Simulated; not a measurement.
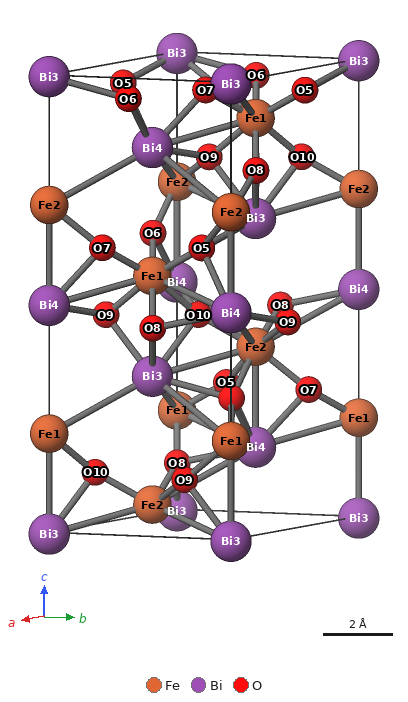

*The starting structure (ball-and-stick view of the cell 3 times as large as that of the calculation, set on its symmetry axes, seen at an oblique angle; atoms are numbered from 1 in the order of the input).*

FeBiO$_{3}$: geometry relaxation (part 1 of 3)

- system: FeBiO$_{3}$ (R3c, 10 atoms in the cell)
- method: DFT, PBE, plane-wave PAW, default files, scalar-relativistic, frozen cores, spin-polarised

Its volume is 0.94 times that of the source entry. It belongs to a series of runs on one base structure; here: volume scaled by 0.94, ions relaxed. Figures and captions count atoms from 1; the log counts them from 0 in places.

## What the program printed
```
Warning: where an SCF of this run starts from atoms to list the orders of its open shells, Fe (sites 0, 1, from 0) starts with 4.00 μB on its 3d shell, in the place of the 5.00 μB that the deck gives it: its open shells can hold no more by Hund's first rule. To start from spheres of the given moment, type scf.initial_density.shell_occupations: []
Warning: output.stress: scf.convergence.dr2_threshold = 1e-7 eV (the SCF's general default) is looser than the 1e-9 eV advised for a printed stress (1e-10 eV for each atom of the cell: 10). What an SCF threshold leaves in a stress goes as its square root, and in the free energy as the threshold itself, and one threshold admits the most on a small cell: of the crystals measured, under no hybrid functional and no lock of the moments, on runs that ended without the residual-converged pass, on stresses that held no estimate of that error, the worst erred by over 100 MPa in a component at 1e-7 eV an atom and by under 5 at 1e-10. Every solve of this run answers to scf.convergence.dr2_threshold, and the tensor of one is reported: a single SCF on the reported geometry and on this run's grids (its basis.xc_grid and basis.ecutrho_ratio typed), with scf.convergence.dr2_threshold at 1e-9 eV or tighter, prints it and tightens no other solve. Else set scf.convergence.dr2_threshold to 1e-9 eV or tighter. The threshold is an SCF's pass mark: one that does not reach it within its budget of iterations ends unconverged, or closes short of it on a stop that the run arms, and scf.convergence.dr2_threshold's page says what that costs each kind of run
Bi: output.efg is read without spin–orbit coupling, which moves field gradients at and beside such atoms by some per cent and up to a factor of two; PAW files take it under magnetization.noncollinear and magnetization.spin_orbit
Engine: dft, x86_64-unknown-linux-gnu
Pseudopotentials: kind: paw
Pseudopotential: Fe, paw, valence charge 16, recommended cutoff 420 eV (normal), Fe.paw
Pseudopotential: Bi, paw, valence charge 15, recommended cutoff 420 eV (normal), Bi.paw
Pseudopotential: O, paw, valence charge 6, recommended cutoff 420 eV (normal), O.paw
Functional definition: PBE
  parameter kappa = 0.804
  parameter beta = 0.06672455060314922
  exchange = pbe_x(kappa = kappa, mu = beta*pi^2/3)
  correlation = pbe_c(beta = beta)
Crystal: 10 atoms, lattice volume = 117.194 Å³
Basis set: ecut = 420 eV, 2265 PW (Γ), exchange–correlation on 80×80×80 points (8 copies of the dense FFT grid, shifted against one another)
Bands: 65, of which v1, the nominal top of the filled ones, is band 49 counted from 1 (48 counted from 0)
Symmetry: 6 space group operations
Space group: R3c (ITA 161), of the structure as read, at distance tolerance 4.9e-5 Å
Magnetic group: BNS 161.69 (UNI 1299), of the structure as read, at distance tolerance 4.9e-5 Å
k-points: 65 of 512 (time reversal used)
Non-local potential: Fe, projectors of the file, l = 0: 3, l = 1: 2, l = 2: 3, l = 3: 1
Non-local potential: Bi, projectors of the file, l = 0: 2, l = 1: 2, l = 2: 2, l = 3: 2
Non-local potential: O, projectors of the file, l = 0: 2, l = 1: 2, l = 2: 1
PAW form: soft (Blöchl's): semilocal exchange-correlation on the pseudo side does not see the compensation charge
PAW one-centre angular grid: Fe, 590 points (default); XC on 64 Gauss nodes
PAW one-centre angular grid: Bi, 590 points (default); XC on 64 Gauss nodes
PAW one-centre angular grid: O, 110 points (default); XC on 64 Gauss nodes
Initial density: superposition of atomic densities (chi_scale 0.1, normalization cell, long waves kept (reshape's long-wave potential 0.00 eV rms))
Starting moments: Σ|m| = 10 μB on 2 of 10 sites
Initial wavefunctions: pseudopotential atomic-orbital guess
Functional: x = pbe(κ = 0.804, μ = 0.2195149727645171), c = pbe(β = 0.06672455060314922)
SCF iter   1: F=—  HF=-37155.169379 eV  |F-HF|=—  |Δ(HF+E_count)|=         —  Δρ=4.75e-2 (↑4.75e-2 ↓3.58e-2)  dr2=6.99e0  dr2_m=3.08e-1  M=8.211 μB ∫|m|=8.211 μB  β_m=0.30  ethr=3.10e-3  ⟨swp⟩=6.2  Hψ=30504  notcnv=0  defer=26
Mixer restart at iter 1: flushing history
preconditioner: auto → Kerker (q_TF=auto, 2.648 Å⁻¹)  [metal: Δε(μ)=0.001 eV  Ē_g=16.386 eV  σ=0.050 eV  W_gap=0.00  n_scr=26 (ndim 8)  ℏωp=31.1 eV  f_vac=0.000  D(μ)=5.30/eV (n_scr^D=58)]
spin=Collinear: Kerker preconditioning applied to the charge; magnetization (m = ρ↑ − ρ↓) channel mixes plain (no charge-response kernel on spin).
SCF iter   2: F=—  HF=-37155.116365 eV  |F-HF|=—  |Δ(HF+E_count)|=   5.30e-2  Δρ=2.55e-2 (↑2.55e-2 ↓2.46e-2)  dr2=2.94e0  dr2_m=1.19e-1  M=8.093 μB ∫|m|=8.094 μB  β_m=0.47  ethr=3.10e-3  ⟨swp⟩=2.9  Hψ=15446  notcnv=0  defer=758
SCF iter   3: F=—  HF=-37155.126389 eV  |F-HF|=—  |Δ(HF+E_count)|=   1.00e-2  Δρ=1.64e-2 (↑1.05e-2 ↓1.64e-2)  dr2=7.86e-1  dr2_m=7.54e-2  M=7.757 μB ∫|m|=7.763 μB  β_m=0.65  ethr=3.00e-3  ⟨swp⟩=2.4  Hψ=13005  notcnv=0  defer=775
SCF iter   4: F=—  HF=-37155.115345 eV  |F-HF|=—  |Δ(HF+E_count)|=   1.10e-2  Δρ=1.15e-2 (↑1.15e-2 ↓6.21e-3)  dr2=1.46e-1  dr2_m=5.68e-2  M=7.377 μB ∫|m|=7.406 μB  β_m=0.82  ethr=8.02e-4  ⟨swp⟩=2.2  Hψ=12909  notcnv=0  defer=757
SCF iter   5: F=—  HF=-37155.120343 eV  |F-HF|=—  |Δ(HF+E_count)|=         —  Δρ=6.50e-3 (↑6.50e-3 ↓2.15e-3)  dr2=2.60e-2  dr2_m=1.53e-2  M=7.011 μB ∫|m|=7.055 μB  β_m=0.82  ethr=1.48e-4  ⟨swp⟩=2.7  Hψ=14799  notcnv=0  defer=722
Mixer restart at iter 5: flushing history
SCF iter   6: F=—  HF=-37155.138263 eV  |F-HF|=—  |Δ(HF+E_count)|=   1.79e-2  Δρ=3.25e-3 (↑1.52e-3 ↓3.25e-3)  dr2=1.46e-2  dr2_m=1.84e-3  M=6.978 μB ∫|m|=7.020 μB  β_m=0.82  ethr=2.65e-5  ⟨swp⟩=2.0  Hψ=16226  notcnv=0  defer=718
SCF iter   7: F=—  HF=-37155.138786 eV  |F-HF|=—  |Δ(HF+E_count)|=   5.23e-4  Δρ=2.28e-3 (↑2.28e-3 ↓8.10e-4)  dr2=3.26e-3  dr2_m=1.64e-3  M=6.955 μB ∫|m|=6.997 μB  β_m=0.80  ethr=1.49e-5  ⟨swp⟩=2.0  Hψ=16837  notcnv=0  defer=702
SCF iter   8: F=—  HF=-37155.137335 eV  |F-HF|=—  |Δ(HF+E_count)|=   1.45e-3  Δρ=3.07e-4 (↑2.91e-4 ↓3.07e-4)  dr2=2.24e-4  dr2_m=5.52e-5  M=6.943 μB ∫|m|=6.985 μB  β_m=0.87  ethr=3.32e-6  ⟨swp⟩=2.0  Hψ=15885  notcnv=0  defer=702
SCF iter   9: F=—  HF=-37155.137324 eV  |F-HF|=—  |Δ(HF+E_count)|=   1.09e-5  Δρ=2.14e-4 (↑9.52e-5 ↓2.14e-4)  dr2=6.15e-5  dr2_m=8.19e-6  M=6.942 μB ∫|m|=6.983 μB  β_m=0.94  ethr=2.28e-7  ⟨swp⟩=2.0  Hψ=11537  notcnv=0  defer=702
SCF iter  10: F=—  HF=-37155.137365 eV  |F-HF|=—  |Δ(HF+E_count)|=   4.12e-5  Δρ=1.53e-4 (↑4.97e-5 ↓1.53e-4)  dr2=2.57e-5  dr2_m=4.79e-6  M=6.944 μB ∫|m|=6.985 μB  β_m=0.97  ethr=6.28e-8  ⟨swp⟩=2.0  Hψ=11368  notcnv=0  defer=702
SCF iter  11: F=—  HF=-37155.137370 eV  |F-HF|=—  |Δ(HF+E_count)|=   4.80e-6  Δρ=6.67e-5 (↑2.93e-5 ↓6.67e-5)  dr2=7.26e-6  dr2_m=6.34e-7  M=6.945 μB ∫|m|=6.986 μB  β_m=0.98  ethr=2.62e-8  ⟨swp⟩=2.0  Hψ=15057  notcnv=0  defer=702
SCF iter  12: F=-37155.137369 eV  HF=-37155.137370 eV  |F-HF|=1.04e-6  |Δ(HF+E_count)|=   7.58e-7  Δρ=3.38e-5 (↑8.90e-6 ↓3.38e-5)  dr2=1.37e-6  dr2_m=2.33e-7  M=6.945 μB ∫|m|=6.986 μB  ethr=7.41e-9  ⟨swp⟩=7.0  Hψ=58358  notcnv=0
SCF 1 converged in 12 iterations: F = -37155.137369 eV  dr2 = 1.37e-6
  greatest PAW one-centre occupation: 1.002 electrons in one spin orbital (limit 2), on the Fe atom at site 0 (counted from 0), in its partial waves of l = 1
relax step   1: F+E_penalty+E_count = -37155.13736944 eV  Δ(F+E_penalty+E_count) = +0.000e0 eV  max|allowed force component| = 6.580e-1 eV/Å  Δτ_max = 0.0000 Å  (12 SCF iters, dr2 threshold 1.00e-5 eV, accepted)
Initial density: handed on by an earlier stage of this run
Starting moments: Σ|m| = 10 μB on 2 of 10 sites; this step starts from the density that it was given
Initial wavefunctions: those handed on with the density
iter 1 solved again at ethr=1.33e-5 eV; its pass at ethr=3.10e-3 eV (dr2=1.30e-2 eV) is discarded
SCF iter   1: F=—  HF=-37155.197122 eV  |F-HF|=—  |Δ(HF+E_count)|=         —  Δρ=3.30e-3 (↑3.30e-3 ↓3.15e-3)  dr2=1.32e-2  dr2_m=5.74e-3  M=6.893 μB ∫|m|=6.939 μB  β_m=0.65  ethr=1.33e-5  ⟨swp⟩=2.0  Hψ=29418  notcnv=0  defer=695
preconditioner: auto → Kerker (q_TF=auto, 2.335 Å⁻¹)  [metal: Δε(μ)=0.013 eV  Ē_g=16.236 eV  σ=0.050 eV  W_gap=0.06  n_scr=26 (ndim 8)  ℏωp=31.1 eV  f_vac=0.000  D(μ)=5.75/eV (n_scr^D=58)]
spin=Collinear: Kerker preconditioning applied to the charge; magnetization (m = ρ↑ − ρ↓) channel mixes plain (no charge-response kernel on spin).
SCF iter   2: F=—  HF=-37155.197702 eV  |F-HF|=—  |Δ(HF+E_count)|=   5.80e-4  Δρ=1.29e-3 (↑1.24e-3 ↓1.29e-3)  dr2=2.82e-3  dr2_m=7.98e-4  M=6.891 μB ∫|m|=6.936 μB  β_m=0.65  ethr=1.33e-5  ⟨swp⟩=2.1  Hψ=10173  notcnv=0  defer=695
SCF iter   3: F=—  HF=-37155.198272 eV  |F-HF|=—  |Δ(HF+E_count)|=   5.70e-4  Δρ=4.59e-4 (↑4.59e-4 ↓3.77e-4)  dr2=3.25e-4  dr2_m=1.20e-4  M=6.881 μB ∫|m|=6.926 μB  β_m=0.76  ethr=2.87e-6  ⟨swp⟩=2.3  Hψ=13843  notcnv=0  defer=695
SCF iter   4: F=—  HF=-37155.198243 eV  |F-HF|=—  |Δ(HF+E_count)|=   2.85e-5  Δρ=1.83e-4 (↑1.24e-4 ↓1.83e-4)  dr2=1.17e-4  dr2_m=3.95e-6  M=6.881 μB ∫|m|=6.925 μB  β_m=0.78  ethr=3.31e-7  ⟨swp⟩=2.0  Hψ=14607  notcnv=0  defer=695
SCF iter   5: F=—  HF=-37155.198218 eV  |F-HF|=—  |Δ(HF+E_count)|=   2.54e-5  Δρ=8.82e-5 (↑8.82e-5 ↓5.30e-5)  dr2=6.39e-6  dr2_m=2.10e-6  M=6.877 μB ∫|m|=6.922 μB  β_m=0.84  ethr=1.19e-7  ⟨swp⟩=2.0  Hψ=14811  notcnv=0  defer=695
SCF iter   6: F=—  HF=-37155.198221 eV  |F-HF|=—  |Δ(HF+E_count)|=   2.58e-6  Δρ=4.18e-5 (↑1.25e-5 ↓4.18e-5)  dr2=1.41e-6  dr2_m=4.62e-7  M=6.878 μB ∫|m|=6.923 μB  β_m=0.92  ethr=6.52e-9  ⟨swp⟩=2.0  Hψ=14644  notcnv=0  defer=695
SCF iter   7: F=-37155.198223 eV  HF=-37155.198224 eV  |F-HF|=1.88e-6  |Δ(HF+E_count)|=   3.71e-6  Δρ=5.85e-5 (↑1.95e-5 ↓5.85e-5)  dr2=2.61e-6  dr2_m=1.47e-6  M=6.879 μB ∫|m|=6.924 μB  ethr=1.43e-9  ⟨swp⟩=7.0  Hψ=58360  notcnv=0
SCF 2 converged in 7 iterations: F = -37155.198223 eV  dr2 = 2.61e-6
  greatest PAW one-centre occupation: 1.002 electrons in one spin orbital (limit 2), on the Fe atom at site 1 (counted from 0), in its partial waves of l = 1
relax step   2: F+E_penalty+E_count = -37155.19822254 eV  Δ(F+E_penalty+E_count) = -6.085e-2 eV  max|allowed force component| = 3.306e-1 eV/Å  Δτ_max = 0.0503 Å  (7 SCF iters, dr2 threshold 2.71e-5 eV, accepted)
SCF iter   1: F=—  HF=-37155.208584 eV  |F-HF|=—  |Δ(HF+E_count)|=         —  Δρ=2.39e-3 (↑2.39e-3 ↓2.22e-3)  dr2=1.73e-3  dr2_m=4.64e-3  M=6.864 μB ∫|m|=6.910 μB  β_m=0.65  ethr=1.87e-5  ⟨swp⟩=3.8  Hψ=19083  notcnv=0  defer=695
preconditioner: auto → Kerker (q_TF=auto, 2.335 Å⁻¹)  [metal: Δε(μ)=0.011 eV  Ē_g=16.239 eV  σ=0.050 eV  W_gap=0.05  n_scr=26 (ndim 8)  ℏωp=31.1 eV  f_vac=0.000  D(μ)=5.61/eV (n_scr^D=58)]
spin=Collinear: Kerker preconditioning applied to the charge; magnetization (m = ρ↑ − ρ↓) channel mixes plain (no charge-response kernel on spin).
SCF iter   2: F=—  HF=-37155.210399 eV  |F-HF|=—  |Δ(HF+E_count)|=   1.82e-3  Δρ=8.53e-4 (↑8.53e-4 ↓8.51e-4)  dr2=4.22e-4  dr2_m=6.02e-4  M=6.865 μB ∫|m|=6.911 μB  β_m=0.65  ethr=1.76e-6  ⟨swp⟩=2.4  Hψ=15999  notcnv=0  defer=695
SCF iter   3: F=—  HF=-37155.210752 eV  |F-HF|=—  |Δ(HF+E_count)|=   3.53e-4  Δρ=2.46e-4 (↑2.46e-4 ↓1.62e-4)  dr2=4.75e-5  dr2_m=3.35e-5  M=6.858 μB ∫|m|=6.905 μB  β_m=0.61  ethr=4.30e-7  ⟨swp⟩=2.0  Hψ=14862  notcnv=0  defer=695
SCF iter   4: F=—  HF=-37155.210741 eV  |F-HF|=—  |Δ(HF+E_count)|=   1.14e-5  Δρ=1.21e-4 (↑7.31e-5 ↓1.21e-4)  dr2=2.60e-5  dr2_m=7.00e-6  M=6.859 μB ∫|m|=6.905 μB  β_m=0.81  ethr=4.85e-8  ⟨swp⟩=2.0  Hψ=14628  notcnv=0  defer=695
SCF iter   5: F=—  HF=-37155.210744 eV  |F-HF|=—  |Δ(HF+E_count)|=   3.52e-6  Δρ=6.73e-5 (↑6.73e-5 ↓3.25e-5)  dr2=1.65e-6  dr2_m=2.16e-6  M=6.855 μB ∫|m|=6.902 μB  β_m=0.90  ethr=2.66e-8  ⟨swp⟩=2.0  Hψ=13598  notcnv=0  defer=695
SCF iter   6: F=-37155.210738 eV  HF=-37155.210745 eV  |F-HF|=6.26e-6  |Δ(HF+E_count)|=   3.50e-7  Δρ=6.48e-5 (↑1.89e-5 ↓6.48e-5)  dr2=6.82e-6  dr2_m=7.18e-7  M=6.856 μB ∫|m|=6.902 μB  ethr=1.69e-9  ⟨swp⟩=7.0  Hψ=58460  notcnv=0
SCF 3 converged in 6 iterations: F = -37155.210738 eV  dr2 = 6.82e-6
relax step   3: F+E_penalty+E_count = -37155.21073828 eV  Δ(F+E_penalty+E_count) = -1.252e-2 eV  max|allowed force component| = 2.237e-1 eV/Å  Δτ_max = 0.0126 Å  (6 SCF iters, dr2 threshold 6.83e-6 eV, accepted)
SCF iter   1: F=—  HF=-37155.213548 eV  |F-HF|=—  |Δ(HF+E_count)|=         —  Δρ=2.35e-3 (↑2.35e-3 ↓2.24e-3)  dr2=1.68e-3  dr2_m=4.75e-3  M=6.852 μB ∫|m|=6.899 μB  β_m=0.65  ethr=8.55e-6  ⟨swp⟩=4.0  Hψ=22624  notcnv=0  defer=695
preconditioner: auto → Kerker (q_TF=auto, 2.335 Å⁻¹)  [metal: Δε(μ)=0.019 eV  Ē_g=16.230 eV  σ=0.050 eV  W_gap=0.09  n_scr=26 (ndim 8)  ℏωp=31.1 eV  f_vac=0.000  D(μ)=5.53/eV (n_scr^D=58)]
spin=Collinear: Kerker preconditioning applied to the charge; magnetization (m = ρ↑ − ρ↓) channel mixes plain (no charge-response kernel on spin).
SCF iter   2: F=—  HF=-37155.215500 eV  |F-HF|=—  |Δ(HF+E_count)|=   1.95e-3  Δρ=8.55e-4 (↑8.29e-4 ↓8.55e-4)  dr2=3.87e-4  dr2_m=6.12e-4  M=6.852 μB ∫|m|=6.899 μB  β_m=0.65  ethr=1.71e-6  ⟨swp⟩=1.5  Hψ=13156  notcnv=0  defer=695
SCF iter   3: F=—  HF=-37155.215784 eV  |F-HF|=—  |Δ(HF+E_count)|=   2.84e-4  Δρ=1.04e-4 (↑5.67e-5 ↓1.04e-4)  dr2=2.00e-5  dr2_m=3.60e-6  M=6.853 μB ∫|m|=6.899 μB  β_m=0.82  ethr=3.95e-7  ⟨swp⟩=2.1  Hψ=14710  notcnv=0  defer=695
SCF iter   4: F=—  HF=-37155.215791 eV  |F-HF|=—  |Δ(HF+E_count)|=   7.22e-6  Δρ=7.18e-5 (↑7.18e-5 ↓3.99e-5)  dr2=1.72e-6  dr2_m=2.83e-6  M=6.855 μB ∫|m|=6.901 μB  β_m=0.91  ethr=2.05e-8  ⟨swp⟩=2.0  Hψ=14607  notcnv=0  defer=695
SCF iter   5: F=-37155.215784 eV  HF=-37155.215791 eV  |F-HF|=7.70e-6  |Δ(HF+E_count)|=   2.41e-7  Δρ=6.57e-5 (↑1.65e-5 ↓6.57e-5)  dr2=7.62e-6  dr2_m=7.89e-7  M=6.856 μB ∫|m|=6.902 μB  ethr=1.76e-9  ⟨swp⟩=7.0  Hψ=58536  notcnv=0
SCF 4 converged in 5 iterations: F = -37155.215784 eV  dr2 = 7.62e-6
relax step   4: F+E_penalty+E_count = -37155.21578376 eV  Δ(F+E_penalty+E_count) = -5.045e-3 eV  max|allowed force component| = 2.981e-2 eV/Å  Δτ_max = 0.0101 Å  (5 SCF iters, dr2 threshold 1.26e-5 eV, accepted)
SCF iter   1: F=—  HF=-37155.216163 eV  |F-HF|=—  |Δ(HF+E_count)|=         —  Δρ=5.83e-4 (↑5.83e-4 ↓5.39e-4)  dr2=1.77e-4  dr2_m=2.21e-4  M=6.863 μB ∫|m|=6.908 μB  β_m=0.65  ethr=4.41e-6  ⟨swp⟩=2.2  Hψ=16394  notcnv=0  defer=694
preconditioner: auto → Kerker (q_TF=auto, 2.335 Å⁻¹)  [metal: Δε(μ)=0.012 eV  Ē_g=16.230 eV  σ=0.050 eV  W_gap=0.06  n_scr=26 (ndim 8)  ℏωp=31.1 eV  f_vac=0.000  D(μ)=5.50/eV (n_scr^D=58)]
spin=Collinear: Kerker preconditioning applied to the charge; magnetization (m = ρ↑ − ρ↓) channel mixes plain (no charge-response kernel on spin).
SCF iter   2: F=—  HF=-37155.216260 eV  |F-HF|=—  |Δ(HF+E_count)|=   9.67e-5  Δρ=2.20e-4 (↑2.16e-4 ↓2.20e-4)  dr2=4.50e-5  dr2_m=3.17e-5  M=6.864 μB ∫|m|=6.909 μB  β_m=0.65  ethr=1.81e-7  ⟨swp⟩=1.5  Hψ=13162  notcnv=0  defer=694
SCF iter   3: F=—  HF=-37155.216283 eV  |F-HF|=—  |Δ(HF+E_count)|=   2.32e-5  Δρ=7.62e-5 (↑7.62e-5 ↓6.56e-5)  dr2=5.09e-6  dr2_m=4.41e-6  M=6.866 μB ∫|m|=6.911 μB  β_m=0.82  ethr=4.59e-8  ⟨swp⟩=2.5  Hψ=13136  notcnv=0  defer=694
SCF iter   4: F=—  HF=-37155.216284 eV  |F-HF|=—  |Δ(HF+E_count)|=   3.43e-7  Δρ=4.14e-5 (↑1.15e-5 ↓4.14e-5)  dr2=3.38e-6  dr2_m=4.41e-7  M=6.866 μB ∫|m|=6.912 μB  β_m=0.91  ethr=5.19e-9  ⟨swp⟩=2.0  Hψ=14602  notcnv=0  defer=694
SCF iter   5: F=—  HF=-37155.216284 eV  |F-HF|=—  |Δ(HF+E_count)|=   3.25e-8  Δρ=2.43e-5 (↑2.43e-5 ↓8.41e-6)  dr2=3.80e-7  dr2_m=1.52e-7  M=6.868 μB ∫|m|=6.913 μB  β_m=0.94  ethr=3.44e-9  ⟨swp⟩=2.0  Hψ=14928  notcnv=0  defer=694
SCF iter   6: F=—  HF=-37155.216284 eV  |F-HF|=—  |Δ(HF+E_count)|=   1.21e-7  Δρ=5.07e-6 (↑4.44e-6 ↓5.07e-6)  dr2=6.40e-8  dr2_m=5.16e-10  M=6.868 μB ∫|m|=6.913 μB  β_m=0.96  ethr=3.88e-10  ⟨swp⟩=2.0  Hψ=14630  notcnv=0  defer=694
SCF iter   7: F=—  HF=-37155.216284 eV  |F-HF|=—  |Δ(HF+E_count)|=   6.11e-8  Δρ=3.04e-6 (↑1.00e-6 ↓3.04e-6)  dr2=9.01e-9  dr2_m=2.57e-9  M=6.867 μB ∫|m|=6.913 μB  β_m=0.98  ethr=6.53e-11  ⟨swp⟩=2.0  Hψ=13598  notcnv=0  defer=694
SCF iter   8: F=-37155.216284 eV  HF=-37155.216284 eV  |F-HF|=9.62e-9  |Δ(HF+E_count)|=   1.69e-8  Δρ=3.52e-6 (↑1.09e-6 ↓3.52e-6)  dr2=1.20e-8  dr2_m=4.65e-9  M=6.867 μB ∫|m|=6.913 μB  ethr=9.19e-12  ⟨swp⟩=5.2  Hψ=45938  notcnv=0
SCF 5 converged in 8 iterations: F = -37155.216284 eV  dr2 = 1.20e-8
relax step   5: F+E_penalty+E_count = -37155.21628362 eV  Δ(F+E_penalty+E_count) = -4.999e-4 eV  max|allowed force component| = 7.190e-3 eV/Å  Δτ_max = 0.0052 Å  (8 SCF iters, accepted)
```

The run behind this (10 atoms in its input) took 96 s of wall time on 4 threads of Intel Xeon Platinum 8488C (Sapphire Rapids), with a peak memory of 1.2 GiB. Command: `dft run input.yaml --threads 4 --pin off --max-ram 8192MiB --backend cpu --events-out ev --progress --plain --runs-dir out`. The host was shared, and the program was a development build.
